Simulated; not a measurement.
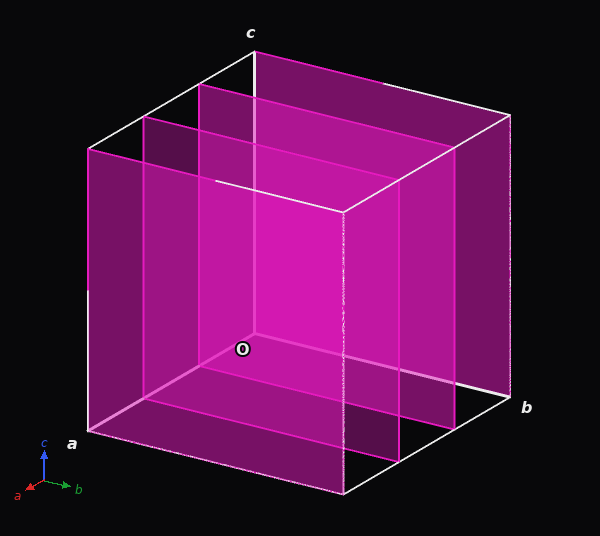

For CaS, the end point of a relaxation with the program, DFT LDA, scalar-relativistic, plane waves, PAW: every member of one family of equally spaced planes, hx + ky + lz = a whole number, that cuts the unit cell is shaded (one member passes through the origin O). Geometry calculated from the standardised cell; symmetry tolerance 0.002 Å.

a = 5.564 Å, b = 5.564 Å, c = 5.564 Å, α = 90.00°, β = 90.00°, γ = 90.00°.

Question: Index the planes.

Answer: (3 0 0); the opposite sign names the same planes. The member next to the origin meets the axes a at 1/3, b never, c never.

Question: What is the spacing?

Answer: d = 1.855 Å.

Question: The space group is Fm-3m, No. 225. How many reflections hkl are equivalent to this one (itself included), and does it occur?

Answer: 6 reflections are equivalent in the Laue class m-3m. The reflection is systematically absent, by the centring.

The LDA cell relaxation behind this (2 atoms in its input) took 5.1 s on one thread (processor not recorded). Launch command: `dft run input.yaml --threads 1 --pin off --max-ram 1228MiB --backend cpu --events-out ev --progress --plain --runs-dir out`. The program was a development build.
